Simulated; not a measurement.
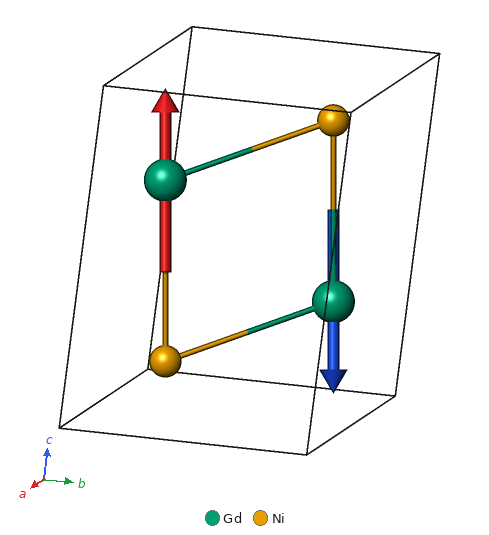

Ball-and-stick drawing of the structure, looking slightly off an axis. Atoms at the boundary of the cell (the run's own, in a reduced setting) (the box) are drawn once for each face, edge or corner they touch. Arrows are the site magnetic moments above 0.25 μB; longer means larger, and red and blue are up and down (without spin-orbit coupling the axis itself is arbitrary).

This is a metastable state, 1 meV/atom above the lowest found for GdNi. Calculation details: DFT, PAW plane waves, PBE; a plane-wave cutoff of 420 eV, k-points about 0.36 Å⁻¹ apart, Fermi-Dirac smearing of 0.041 eV, collinear spins.

Name the magnetic order and give the moments.

Antiferromagnetic (within this cell). Site moments: 1 Gd +7.0 μB and 1 Gd −7.0 μB. The net spin moment of the whole cell is 0.0 μB.

Shown is a structure as deposited in the Crystallography Open Database, scaled to 99.5 % of the listed volume, as it stood before any relaxation. The program was used for an electronic-structure calculation on it.

Cost: the run behind this (4 atoms in its input) took 28 s (wall time) on one thread (processor not recorded). The program was a development build.
